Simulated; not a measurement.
**In2S3: properties at the relaxed cell**

This session takes In2S3 and sets out to relax it again with other functionals.

Program: an electronic-structure code. Level of theory: DFT PBE, scalar-relativistic, plane waves, PAW. These are calculated values, not measurements.

3 further runs of the same task are left out: 3 set aside as unsound or not needed.

**1. Starting point**

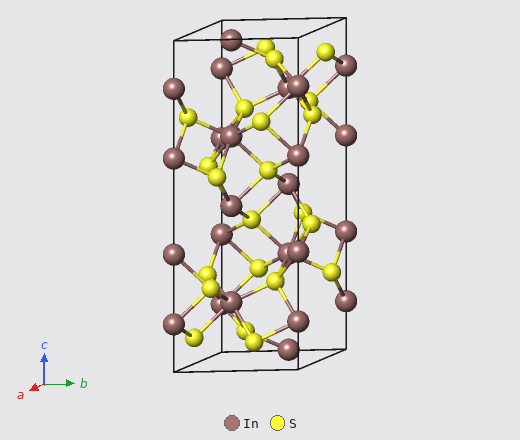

The starting structure, seen slightly off an axis (indium brown, sulfur yellow). The cell drawn here is the conventional one.

Structure file:

```cif
data_structure
_symmetry_space_group_name_H-M 'P 1'
_symmetry_Int_Tables_number 1
_cell_length_a 7.0960
_cell_length_b 7.0960
_cell_length_c 7.0960
_cell_angle_alpha 56.008
_cell_angle_beta 56.008
_cell_angle_gamma 56.008
_cell_volume 229.29
loop_
_atom_site_label
_atom_site_type_symbol
_atom_site_fract_x
_atom_site_fract_y
_atom_site_fract_z
_atom_site_occupancy
In1 In 0.35510 0.35510 0.35510 1
In2 In 0.14490 0.14490 0.14490 1
In3 In 0.64490 0.64490 0.64490 1
In4 In 0.85510 0.85510 0.85510 1
S1 S 0.54790 0.95210 0.25000 1
S2 S 0.25000 0.54790 0.95210 1
S3 S 0.95210 0.25000 0.54790 1
S4 S 0.45210 0.04790 0.75000 1
S5 S 0.75000 0.45210 0.04790 1
S6 S 0.04790 0.75000 0.45210 1
```

It is the result of an earlier relaxation at this level (volume 22.93 Å³/atom; gap on the mesh: 0.25 eV).

**2. The cell under PBEsol**

Contents of input.yaml:

```yaml
crystal:
  lattice:
    - [3.3318368878, 1.923636924, 5.9625690643]
    - [-3.3318368878, 1.923636924, 5.9625690643]
    - [0.0, -3.8472738481, 5.9625690643]
  atoms:
    - { symbol: In, position: [0.3550974355, 0.3550974355, 0.3550974355] }
    - { symbol: In, position: [0.1449025645, 0.1449025645, 0.1449025645] }
    - { symbol: In, position: [0.6449025645, 0.6449025645, 0.6449025645] }
    - { symbol: In, position: [0.8550974355, 0.8550974355, 0.8550974355] }
    - { symbol: S, position: [0.5478986539, 0.9521013461, 0.25] }
    - { symbol: S, position: [0.25, 0.5478986539, 0.9521013461] }
    - { symbol: S, position: [0.9521013461, 0.25, 0.5478986539] }
    - { symbol: S, position: [0.4521013461, 0.0478986539, 0.75] }
    - { symbol: S, position: [0.75, 0.4521013461, 0.0478986539] }
    - { symbol: S, position: [0.0478986539, 0.75, 0.4521013461] }
basis:
  ecutwfc: 420
kpoints:
  mp_grid: { grid: [6, 6, 6] }
hamiltonian:
  xc: pbesol
scf:
  occupations: { method: gaussian, width: 0.01 }
output:
  forces: true
  stress: true
  eigenvalues: true
relax:
  adjacent_minimum: "off"
  f_tol: 0.005
  max_steps: 50
  cell: { stress_tol: 0.05 }
```

On the command line:

```console
> dft run input.yaml --threads 2 --pin off --max-ram 5120MiB --backend cpu --events-out ev --progress --plain --runs-dir out
```

What it wrote:

```text
Warning: RAYON_NUM_THREADS=2 ignored (pool sized by the plan → 2); use --threads N
Engine: dft, aarch64-unknown-linux-gnu
Pseudopotentials: kind: paw
Pseudopotential: In, paw, valence charge 13, recommended cutoff 420 eV (normal), In.paw
Pseudopotential: S, paw, valence charge 6, recommended cutoff 420 eV (normal), S.paw
Functional definition: PBEsol
  exchange = pbesol_x
  correlation = pbesol_c
Crystal: 10 atoms, lattice volume = 229.293 Å³
Basis set: ecut = 420 eV, 4447 PW (Γ), exchange–correlation on 96×96×96 points (8 copies of the dense FFT grid, shifted against one another)
Bands: 54, of which v1, the nominal top of the filled ones, is band 44 counted from 1 (43 counted from 0)
Symmetry: 12 space group operations
Space group: R-3c (ITA 167), of the structure as read, at distance tolerance 6.1e-5 Å
k-points: 32 of 216
Non-local potential: In, projectors of the file, l = 0: 2, l = 1: 2, l = 2: 2, l = 3: 2
Non-local potential: S, projectors of the file, l = 0: 2, l = 1: 2, l = 2: 2
PAW form: soft (Blöchl's): semilocal exchange-correlation on the pseudo side does not see the compensation charge
PAW frozen core: In, regenerated for the run's functional, and the local potential with it (the file was generated under x = pbe(κ = 0.804, μ = 0.2195149727645171), c = pbe(β = 0.06672455060314922))
PAW frozen core: S, regenerated for the run's functional, and the local potential with it (the file was generated under x = pbe(κ = 0.804, μ = 0.2195149727645171), c = pbe(β = 0.06672455060314922))
PAW one-centre angular grid: In, 590 points (default); XC on 64 Gauss nodes
PAW one-centre angular grid: S, 110 points (default); XC on 64 Gauss nodes
Initial density: superposition of atomic densities (neutral atoms: chi_scale 0, normalization atom), corrected by the library's trained network
Initial wavefunctions: pseudopotential atomic-orbital guess
Functional: x = pbesol(κ = 0.804, μ = 0.12345679012345678), c = pbesol(β = 0.046)
SCF iter   1: F=—  HF=-27416.681148 eV  |F-HF|=—  |Δ(HF+E_count)|=         —  Δρ=5.46e-3  dr2=9.28e-2  ethr=1.77e-3  ⟨swp⟩=7.4  Hψ=7308  notcnv=0  defer=4
preconditioner: auto → Resta (q_TF=auto, 2.326 Å⁻¹)  ε∞=4.1  [insulator: Δε(μ)=0.082 eV  Ē_g=13.049 eV  σ=0.010 eV  W_gap=1.00  n_scr=58 (ndim 8)  ℏωp=23.0 eV  f_vac=0.021  D(μ)=0.00/eV (n_scr^D=0)  ε∞_Penn≈4.1]
SCF iter   2: F=—  HF=-27416.655730 eV  |F-HF|=—  |Δ(HF+E_count)|=   2.54e-2  Δρ=2.10e-3  dr2=1.26e-2  ethr=1.05e-4  ⟨swp⟩=2.3  Hψ=2708  notcnv=0  defer=175
SCF iter   3: F=—  HF=-27416.652681 eV  |F-HF|=—  |Δ(HF+E_count)|=   3.05e-3  Δρ=4.55e-4  dr2=3.69e-4  ethr=1.43e-5  ⟨swp⟩=3.2  Hψ=3112  notcnv=0  defer=175
SCF iter   4: F=—  HF=-27416.652802 eV  |F-HF|=—  |Δ(HF+E_count)|=   1.22e-4  Δρ=1.18e-4  dr2=3.86e-5  ethr=4.20e-7  ⟨swp⟩=3.0  Hψ=3127  notcnv=0  defer=175
SCF iter   5: F=—  HF=-27416.652699 eV  |F-HF|=—  |Δ(HF+E_count)|=   1.04e-4  Δρ=2.98e-5  dr2=2.63e-6  ethr=4.39e-8  ⟨swp⟩=2.2  Hψ=2705  notcnv=0  defer=175
SCF iter   6: F=-27416.652701 eV  HF=-27416.652701 eV  |F-HF|=8.32e-8  |Δ(HF+E_count)|=   2.74e-6  Δρ=5.50e-6  dr2=7.50e-8  ethr=1.14e-10  ⟨swp⟩=9.3  Hψ=8876  notcnv=0
SCF 1 converged in 6 iterations: F = -27416.652701 eV  dr2 = 7.50e-8
relax step   1: F+E_penalty+E_count = -27416.65270139 eV  Δ(F+E_penalty+E_count) = +0.000e0 eV  max|allowed force component| = 5.499e-2 eV/Å  Δτ_max = 0.0000 Å  P = -3.153 GPa  Ω = 229.293 Å³  (6 SCF iters, dr2 threshold 1.00e-7 eV, accepted)
Crystal: 10 atoms, lattice volume = 213.056 Å³
Basis set: ecut = 420 eV, 4165 PW (Γ), exchange–correlation on 96×96×96 points (8 copies of the dense FFT grid, shifted against one another)
Initial density: handed on by an earlier stage of this run
Initial wavefunctions: those handed on with the density
iter 1 solved again at ethr=4.02e-5 eV; its pass at ethr=3.10e-3 eV (dr2=3.54e-2 eV) is discarded
SCF iter   1: F=—  HF=-27416.691475 eV  |F-HF|=—  |Δ(HF+E_count)|=         —  Δρ=3.67e-3  dr2=3.28e-2  ethr=4.02e-5  ⟨swp⟩=3.6  Hψ=8468  notcnv=0
preconditioner: auto → Resta (q_TF=auto, 2.354 Å⁻¹)  ε∞=4.2  [insulator: Δε(μ)=0.675 eV  Ē_g=13.397 eV  σ=0.010 eV  W_gap=1.00  n_scr=58 (ndim 8)  ℏωp=23.9 eV  f_vac=0.013  D(μ)=0.00/eV (n_scr^D=0)  ε∞_Penn≈4.2]
SCF iter   2: F=—  HF=-27416.682972 eV  |F-HF|=—  |Δ(HF+E_count)|=   8.50e-3  Δρ=1.79e-3  dr2=8.22e-3  ethr=3.73e-5  ⟨swp⟩=3.1  Hψ=2770  notcnv=0
SCF iter   3: F=—  HF=-27416.681092 eV  |F-HF|=—  |Δ(HF+E_count)|=   1.88e-3  Δρ=3.29e-4  dr2=3.50e-4  ethr=9.34e-6  ⟨swp⟩=3.8  Hψ=3505  notcnv=0
SCF iter   4: F=—  HF=-27416.681069 eV  |F-HF|=—  |Δ(HF+E_count)|=   2.24e-5  Δρ=8.06e-5  dr2=1.82e-5  ethr=3.98e-7  ⟨swp⟩=2.5  Hψ=2740  notcnv=0
SCF iter   5: F=—  HF=-27416.681083 eV  |F-HF|=—  |Δ(HF+E_count)|=   1.41e-5  Δρ=3.81e-5  dr2=3.22e-6  ethr=2.07e-8  ⟨swp⟩=2.0  Hψ=3135  notcnv=0
SCF iter   6: F=-27416.681085 eV  HF=-27416.681084 eV  |F-HF|=2.78e-7  |Δ(HF+E_count)|=   8.88e-7  Δρ=7.94e-6  dr2=1.96e-7  ethr=1.14e-9  ⟨swp⟩=6.7  Hψ=7390  notcnv=0
SCF 2 converged in 6 iterations: F = -27416.681085 eV  dr2 = 1.96e-7
relax step   2: F+E_penalty+E_count = -27416.68108459 eV  Δ(F+E_penalty+E_count) = -2.838e-2 eV  max|allowed force component| = 2.711e-1 eV/Å  Δτ_max = 0.0315 Å  P = +2.764 GPa  Ω = 213.056 Å³  energy of the carried Pulay correction = +3.185e-3 eV  (6 SCF iters, dr2 threshold 1.00e-6 eV, accepted)
Crystal: 10 atoms, lattice volume = 220.141 Å³
Basis set: ecut = 420 eV, 4261 PW (Γ), exchange–correlation on 96×96×96 points (8 copies of the dense FFT grid, shifted against one another)
iter 1 solved again at ethr=1.13e-5 eV; its pass at ethr=3.10e-3 eV (dr2=9.97e-3 eV) is discarded
SCF iter   1: F=—  HF=-27416.755592 eV  |F-HF|=—  |Δ(HF+E_count)|=         —  Δρ=2.13e-3  dr2=9.32e-3  ethr=1.13e-5  ⟨swp⟩=4.7  Hψ=8386  notcnv=0
preconditioner: auto → Resta (q_TF=auto, 2.342 Å⁻¹)  ε∞=4.2  [insulator: Δε(μ)=0.433 eV  Ē_g=13.225 eV  σ=0.010 eV  W_gap=1.00  n_scr=58 (ndim 8)  ℏωp=23.5 eV  f_vac=0.018  D(μ)=0.00/eV (n_scr^D=0)  ε∞_Penn≈4.2]
SCF iter   2: F=—  HF=-27416.753473 eV  |F-HF|=—  |Δ(HF+E_count)|=   2.12e-3  Δρ=1.09e-3  dr2=2.58e-3  ethr=1.06e-5  ⟨swp⟩=2.3  Hψ=2215  notcnv=0
SCF iter   3: F=—  HF=-27416.752914 eV  |F-HF|=—  |Δ(HF+E_count)|=   5.59e-4  Δρ=1.50e-4  dr2=7.93e-5  ethr=2.93e-6  ⟨swp⟩=2.3  Hψ=2720  notcnv=0
SCF iter   4: F=—  HF=-27416.752829 eV  |F-HF|=—  |Δ(HF+E_count)|=   8.55e-5  Δρ=4.08e-5  dr2=5.39e-6  ethr=9.01e-8  ⟨swp⟩=2.5  Hψ=2673  notcnv=0
SCF iter   5: F=-27416.752835 eV  HF=-27416.752834 eV  |F-HF|=3.13e-7  |Δ(HF+E_count)|=   5.55e-6  Δρ=9.17e-6  dr2=2.63e-7  ethr=1.14e-9  ⟨swp⟩=7.6  Hψ=7745  notcnv=0
SCF 3 converged in 5 iterations: F = -27416.752835 eV  dr2 = 2.63e-7
relax step   3: F+E_penalty+E_count = -27416.75283467 eV  Δ(F+E_penalty+E_count) = -7.175e-2 eV  max|allowed force component| = 1.658e-2 eV/Å  Δτ_max = 0.0309 Å  P = -0.200 GPa  Ω = 220.141 Å³  energy of the carried Pulay correction = +1.767e-3 eV  (5 SCF iters, dr2 threshold 1.00e-6 eV, accepted)
[... 9 lines left out ...]
relax step   4: F+E_penalty+E_count = -27416.75379606 eV  Δ(F+E_penalty+E_count) = -9.614e-4 eV  max|allowed force component| = 1.137e-2 eV/Å  Δτ_max = 0.0041 Å  P = -0.039 GPa  Ω = 219.771 Å³  energy of the carried Pulay correction = +1.840e-3 eV  (4 SCF iters, dr2 threshold 2.08e-7 eV, accepted)
[... 8 lines left out ...]
relax step   5: F+E_penalty+E_count = -27416.75387396 eV  Δ(F+E_penalty+E_count) = -7.790e-5 eV  max|allowed force component| = 8.549e-3 eV/Å  Δτ_max = 0.0006 Å  P = +0.001 GPa  Ω = 219.648 Å³  energy of the carried Pulay correction = +1.864e-3 eV  (4 SCF iters, dr2 threshold 8.08e-9 eV, accepted)
[... 9 lines left out ...]
relax step   6: F+E_penalty+E_count = -27416.75389399 eV  Δ(F+E_penalty+E_count) = -2.003e-5 eV  max|allowed force component| = 6.038e-3 eV/Å  Δτ_max = 0.0015 Å  P = -0.004 GPa  Ω = 219.649 Å³  energy of the carried Pulay correction = +1.864e-3 eV  (5 SCF iters, dr2 threshold 4.57e-9 eV, accepted)
[... 9 lines left out ...]
relax step   7: F+E_penalty+E_count = -27416.75391549 eV  Δ(F+E_penalty+E_count) = -2.150e-5 eV  max|allowed force component| = 1.882e-4 eV/Å  Δτ_max = 0.0010 Å  P = +0.000 GPa  Ω = 219.628 Å³  energy of the carried Pulay correction = +1.868e-3 eV  (5 SCF iters, dr2 threshold 2.28e-9 eV, accepted)
Initial wavefunctions: pseudopotential atomic-orbital guess (no wavefunctions were taken with the density)
iter 1 solved again at ethr=3.13e-8 eV; its pass at ethr=3.10e-3 eV (dr2=2.76e-5 eV) is discarded
SCF iter   1: F=—  HF=-27416.752079 eV  |F-HF|=—  |Δ(HF+E_count)|=         —  Δρ=6.02e-5  dr2=1.40e-6  ethr=3.13e-8  ⟨swp⟩=4.2  Hψ=12675  notcnv=0
SCF iter   2: F=—  HF=-27416.751966 eV  |F-HF|=—  |Δ(HF+E_count)|=   1.13e-4  Δρ=2.86e-5  dr2=3.06e-7  ethr=1.59e-9  ⟨swp⟩=2.0  Hψ=2390  notcnv=0
SCF iter   3: F=—  HF=-27416.751966 eV  |F-HF|=—  |Δ(HF+E_count)|=   2.34e-7  Δρ=6.35e-6  dr2=2.20e-8  ethr=3.47e-10  ⟨swp⟩=2.9  Hψ=3381  notcnv=0
SCF iter   4: F=-27416.751966 eV  HF=-27416.751966 eV  |F-HF|=4.37e-11  |Δ(HF+E_count)|=   8.99e-9  Δρ=2.28e-7  dr2=5.71e-11  ethr=1.00e-12  ⟨swp⟩=3.2  Hψ=7389  notcnv=0
SCF 8 converged in 4 iterations: F = -27416.751966 eV  dr2 = 5.71e-11
relax step   8: F+E_penalty+E_count = -27416.75196610 eV  Δ(F+E_penalty+E_count) = +1.949e-3 eV  max|allowed force component| = 2.890e-4 eV/Å  Δτ_max = 0.0000 Å  P = +0.002 GPa  Ω = 219.628 Å³  stress off target by 2.12e-3 GPa  SCF on the basis re-selected at this cell (its energy is not comparable with the rows above)  (4 SCF iters)
basis re-selected at this cell: Δ(F+E_penalty+E_count) = +1.949e-3 eV, ΔP = +0.002 GPa vs the last step (what re-selecting the basis moved, of the pressure what is left beyond the Pulay correction that the steps carried, after the strain that the cell walked since its last selection, with what the two solves' SCF thresholds leave and, on support functions, any second-order correction that the steps lacked; it is no measure of the basis error at this ecutwfc). This SCF's stress stands 2.12e-3 GPa from its target on what of the cell is left free (relax.cell.stress_tol is 5.00e-2 GPa) and its largest allowed force component is 2.89e-4 eV/Å (relax.f_tol is 5.00e-3 eV/Å): within both
SCF converged after 4 iterations
Free energy (F): -27416.751966 eV
Harris-Foulkes:  -27416.751966 eV  (|F-HF|=4.37e-11)
Internal energy: -27416.751966 eV  (E = F + TS)
E sigma→0 (E₀):  -27416.751966 eV
Fermi energy:    7.162835 eV
--- Per-component energies (eV) ---
  E_band       = -164.235407
  E_kinetic    = 1616.278740
  E_local      = -5768.915681  (includes V_loc(G=0)·N_el)
  E_nonlocal   = 1653.395021
  E_hartree    = 2257.121172
  E_xc         = -1426.855684
  E_vxc        = -919.719670  (∫ρ·V_xc dr)
  E_paw        = -19853.524166  (= ΣΔE_a)
  E_vpaw       = -1259.516652  (= ΣTr[D̂ρ^β])
  E_aug_tail   = 0.000112  (compensation charges beyond the density's cutoff)
  E_ewald      = -5895.566787
  E_core_change = 1.315306  (= ΣΔE_core)
  E_smearing   = -0.000000  (= −TS)
  E_closure    = -0.000000  (closes the sum)
  Σ components = -27416.751966   (vs F -27416.751966, Δ=0.00e0)
--- Forces (eV/Å), atoms counted from 1 ---
  atom   1  In     0.00000000    -0.00000000     0.00028901
  atom   2  In     0.00000000     0.00000000    -0.00028901
  atom   3  In    -0.00000000     0.00000000    -0.00028901
  atom   4  In    -0.00000000    -0.00000000     0.00028901
  atom   5  S      0.00005020     0.00000000    -0.00000000
  atom   6  S     -0.00002510     0.00004347     0.00000000
  atom   7  S     -0.00002510    -0.00004347    -0.00000000
  atom   8  S     -0.00005020    -0.00000000     0.00000000
  atom   9  S      0.00002510    -0.00004347    -0.00000000
  atom  10  S      0.00002510     0.00004347     0.00000000
  max |Σ_I F_I| component: 1.39e-17 eV/Å
--- Stress (GPa, compression-positive) ---
        0.001650       0.000000      -0.000000
        0.000000       0.001650      -0.000000
       -0.000000      -0.000000       0.002120
  P = ⅓ Tr σ = 0.0018 GPa (0.018 kbar)
--- Band table (eV; the first three rows and the last of 32) ---
  k-point 0: bands = ["-7.1850", "-7.1850", "-6.9485", "-6.9485", "-6.7880", "-6.7880", "-6.7837", "-6.7545", "-6.7545", "-6.7126", "-6.6440", "-6.6440", "-6.6398", "-6.6398", "-6.6389", "-6.6329", "-6.6329", "-6.5988", "-6.5988", "-6.5892", "-6.2985", "-4.5611", "-4.2652", "-4.2652", "-3.5603", "-3.5603", "0.3597", "0.7152", "2.4501", "2.5752", "2.5752", "3.1924", "3.8084", "3.8084", "4.1755", "5.9631", "5.9631", "6.2962", "6.3264", "6.3264", "6.6531", "6.6531", "6.7050", "6.7050", "7.3870", "9.3189", "9.7602", "11.8486", "11.8486", "11.9003", "11.9902", "11.9902", "13.0403", "13.2712"]
  k-point 1: bands = ["-7.1841", "-7.1689", "-6.9609", "-6.9390", "-6.8746", "-6.7865", "-6.7547", "-6.7491", "-6.7316", "-6.7102", "-6.6550", "-6.6513", "-6.6453", "-6.6448", "-6.6353", "-6.6242", "-6.6199", "-6.6064", "-6.5977", "-6.5933", "-6.1895", "-4.5659", "-4.3382", "-4.2673", "-3.6715", "-3.5958", "0.4992", "0.8283", "1.8371", "2.8491", "2.9983", "3.4416", "3.7537", "4.2178", "4.5581", "5.0280", "5.7898", "5.8066", "6.1858", "6.2945", "6.3469", "6.4870", "6.7495", "6.8273", "8.3524", "9.2844", "10.0900", "11.2240", "11.6371", "11.6500", "12.3732", "12.4319", "13.0247", "13.2885"]
  k-point 2: bands = ["-7.1607", "-7.1246", "-7.0022", "-6.9945", "-6.8974", "-6.8040", "-6.7511", "-6.7445", "-6.7094", "-6.7049", "-6.6634", "-6.6618", "-6.6509", "-6.6506", "-6.6324", "-6.6178", "-6.6146", "-6.6093", "-6.5941", "-6.5931", "-5.8800", "-4.9103", "-4.2357", "-4.2087", "-3.8948", "-3.7228", "0.7896", "1.2487", "1.3654", "2.8584", "3.4356", "3.8292", "4.0509", "4.4044", "4.8814", "4.9916", "5.0605", "5.3757", "5.9773", "6.0232", "6.1515", "6.1999", "6.7170", "6.8502", "9.1600", "9.3858", "9.7519", "10.6378", "11.7762", "11.8605", "12.4792", "12.5277", "12.8929", "13.2161"]
  k-point 31: bands = ["-7.0842", "-7.0842", "-7.0842", "-7.0842", "-6.7591", "-6.7591", "-6.7591", "-6.7591", "-6.7328", "-6.7328", "-6.6648", "-6.6648", "-6.6480", "-6.6480", "-6.6480", "-6.6480", "-6.6068", "-6.6068", "-6.6068", "-6.6068", "-5.5454", "-5.5454", "-3.9454", "-3.9454", "-3.9454", "-3.9454", "1.0949", "1.0949", "2.5837", "2.5837", "3.5930", "3.5930", "3.5930", "3.5930", "4.6458", "4.6458", "5.4548", "5.4548", "5.4548", "5.4548", "6.6387", "6.6387", "6.6387", "6.6387", "9.0889", "9.0889", "10.3563", "10.3563", "12.1442", "12.1442", "13.1985", "13.1985", "13.1985", "13.1985"]
--- Relaxed structure (7 steps of the walk, 7 accepted, 1 SCFs on fresh bases) ---
  F+E_penalty+E_count = -27416.75196610 eV   max|allowed force component| = 2.890e-4 eV/Å   (the final SCF, on the basis selected at the relaxed cell)
  cell:  # Å, volume = 219.6283 Å³
    - [3.2867164448814283, 1.897586624185857, 5.86912298876168]
    - [-3.2867164448814283, 1.897586624185857, 5.86912298876168]
    - [7.247917736285424e-33, -3.79517324842093, 5.869122988745767]
  atoms:
    - { symbol: In, position: [0.35534775087286097, 0.35534775087286097, 0.35534775087286097] }
    - { symbol: In, position: [0.14465224912713906, 0.14465224912713906, 0.14465224912713906] }
    - { symbol: In, position: [0.6446522491271389, 0.6446522491271389, 0.6446522491271389] }
    - { symbol: In, position: [0.8553477508728611, 0.8553477508728611, 0.8553477508728611] }
    - { symbol: S, position: [0.5471898341701784, 0.9528101658298217, 0.25000000000000006] }
    - { symbol: S, position: [0.2499999999999999, 0.5471898341701783, 0.9528101658298216] }
    - { symbol: S, position: [0.9528101658298217, 0.2500000000000001, 0.5471898341701785] }
    - { symbol: S, position: [0.45281016582982164, 0.0471898341701783, 0.75] }
    - { symbol: S, position: [0.75, 0.45281016582982164, 0.04718983417017841] }
    - { symbol: S, position: [0.04718983417017836, 0.75, 0.4528101658298216] }
```

It took 71 s on 2 threads of Arm Neoverse V2, shared host; peak memory 0.69 GiB.

Step by step:

| step | energy from step 1 (eV/cell) | largest force component (eV/Å) | pressure (GPa) | volume (Å³) |
| --- | --- | --- | --- | --- |
| 1 | 0.0000 | 0.0550 | -3.15 | 229.29 |
| 2 | -0.0284 | 0.2711 | 2.76 | 213.06 |
| 3 | -0.1001 | 0.0166 | -0.20 | 220.14 |
| 4 | -0.1011 | 0.0114 | -0.04 | 219.77 |
| 5 | -0.1012 | 0.0085 | 0.00 | 219.65 |
| 6 | -0.1012 | 0.0060 | 0.00 | 219.65 |
| 7 | -0.1012 | 0.0002 | 0.00 | 219.63 |
| 8 | -0.0993 | 0.0003 | 0.00 | 219.63 |

Step 1 is the start. Step 8 repeats the geometry before it on a plane-wave basis chosen anew for that cell, so its energy need not be comparable with the rows above.

Lengths and angles in the start's conventional setting:

|  | before | after | change |
| --- | --- | --- | --- |
| a (Å) | 6.664 | 6.573 | -1.4 % |
| b (Å) | 6.664 | 6.573 | -1.4 % |
| c (Å) | 17.888 | 17.607 | -1.6 % |
| volume (Å³/atom) | 22.93 | 21.96 | -4.2 % |
| shortest distance (Å) | 2.594 | 2.558 | -1.4 % |
| space group (0.01 Å) | R-3c | R-3c | same |

Forces and stress were held to the start's 12 operations: a distortion of lower symmetry was not tested.

(Part 1 of 2 ends here.)
